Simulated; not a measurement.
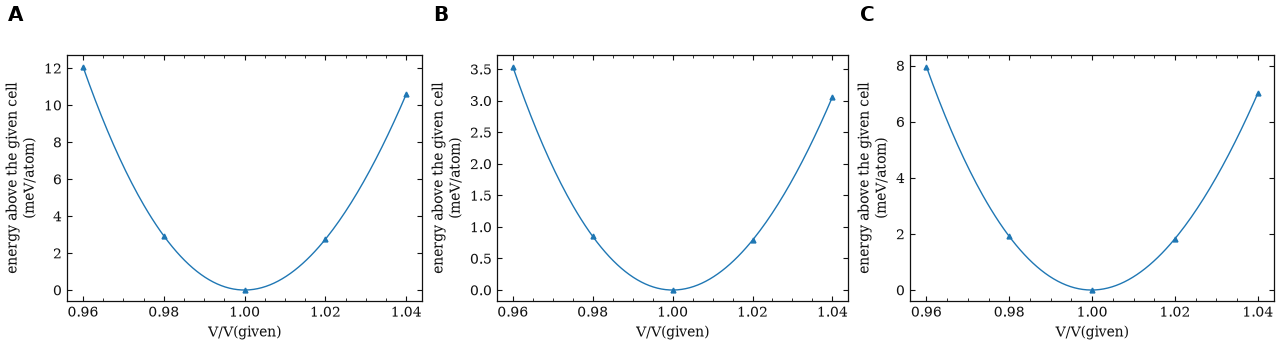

Each panel shows the energy above the given cell against V/V(given) for one of these solids: BN, F-43m (No. 216), 5.9 Å³/atom; K₂S, Fm-3m (No. 225), 32.9 Å³/atom; SnPbSe₂, R-3m (No. 166), 27.3 Å³/atom.

Computed with an electronic-structure code: plane-wave density functional theory, PAW datasets, Gaussian smearing 0.05 eV: equation of state, the given zero-pressure cell scaled in volume with shape and atoms relaxed. Level: PBEsol, no spin polarisation. The state reached is without moments.

**Match the panels to the solids.**

A is BN (energy above the given cell from 0.00 meV/atom to 12.08 meV/atom); B is K₂S (energy above the given cell from 0.00 meV/atom to 3.54 meV/atom); C is SnPbSe₂ (energy above the given cell from 0.00 meV/atom to 7.96 meV/atom).

For SnPbSe₂, limits of the calculation: a gap on the mesh alone may be smaller or close between its points; no spin-orbit coupling, which matters for these elements.

Wall times, where recorded: PBEsol single point (10 runs, 2 to 3 atoms), 0.39 to 0.64 s each on 4 threads of Arm Neoverse V1; PBEsol fixed-volume relaxation (5 runs, 4 atoms), 3.7 to 7.1 s each on 4 threads of Arm Neoverse V2. This isn't a like-for-like benchmark. The hosts were shared, and the program was a development build.
